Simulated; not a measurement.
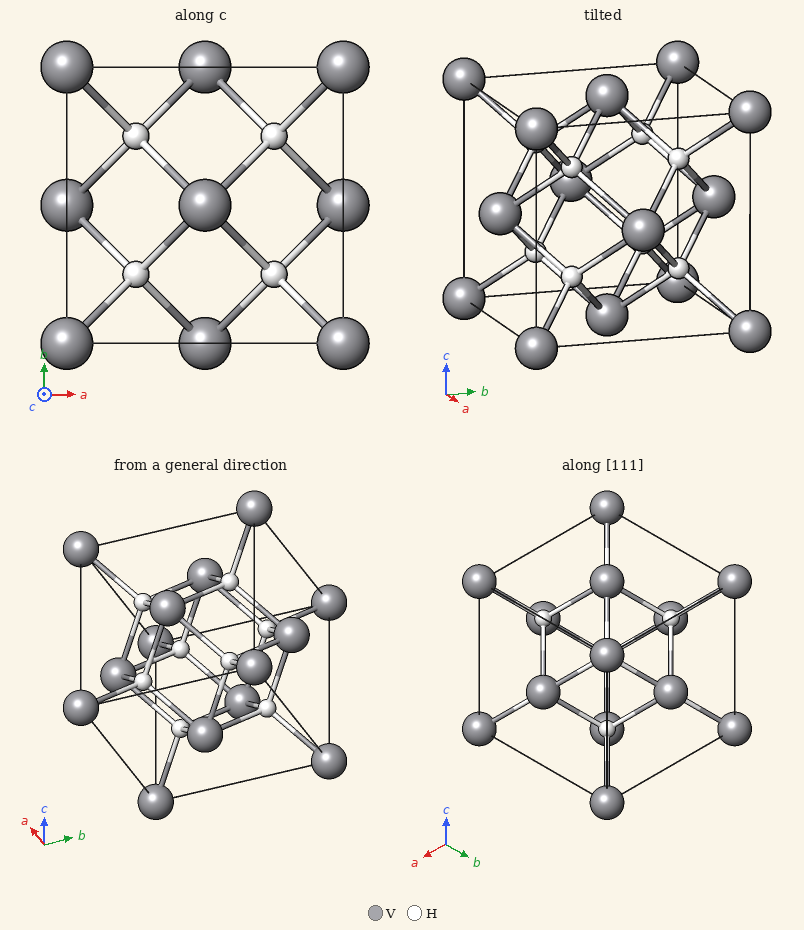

The crystal in a ball-and-stick representation, seen along the c axis, slightly off an axis, from a general direction and along [111]. One conventional unit cell is framed, with atoms on its boundary repeated.

What composition does the cell have?

VH$_{2}$. The cell holds 4 V, 8 H, counting shared atoms by their share.

What lattice type does the structure have?

Face-centred cubic.

Is the bonded network molecular, chain-like, layered or three-dimensional?

The bonds build a three-dimensional framework.

The structure comes from a structure based on an entry of the Crystallography Open Database. The structure drawn was relaxed with the program, DFT PBE, scalar-relativistic, plane waves, PAW.

Timing: the PBE cell relaxation behind this took 5.8 s of wall time on 2 threads of Intel Xeon Platinum 8488C (Sapphire Rapids). Shared host; development build.
